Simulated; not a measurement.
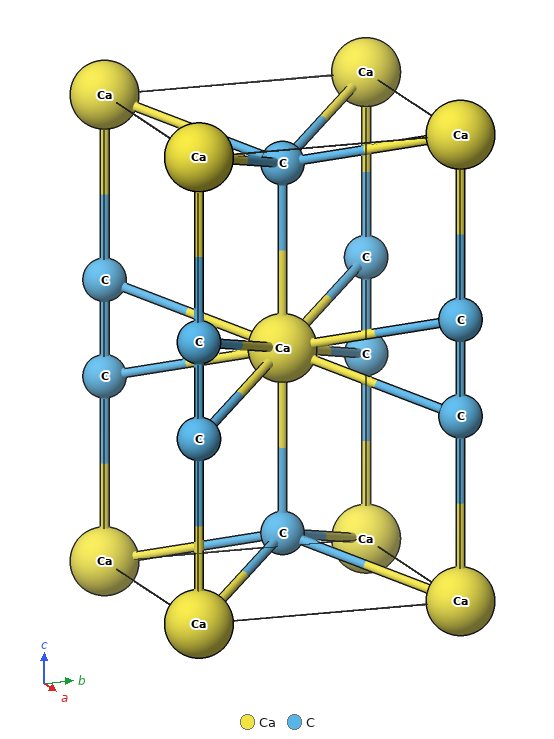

Drawn in the ball-and-stick manner and seen slightly off an axis. The frame is the conventional unit cell; atoms at its boundary are shown with their periodic copies.

What ratio of elements does the structure have?

Answer. CaC2. The cell holds 2 Ca, 4 C, counting shared atoms by their share.

What are the crystal system and the lattice centring?

Answer. Body-centred tetragonal.

Is the bonded network molecular, chain-like, layered or three-dimensional?

Answer. The bonds build a three-dimensional framework.

Source of the structure: a structure listed in the Materials Project. The cell was then strained or its atoms displaced on purpose. The program was used for an electronic-structure calculation on it.

The PBEsol phonon run behind this took 43 s (wall time) on one thread (processor not recorded). The program was a development build.
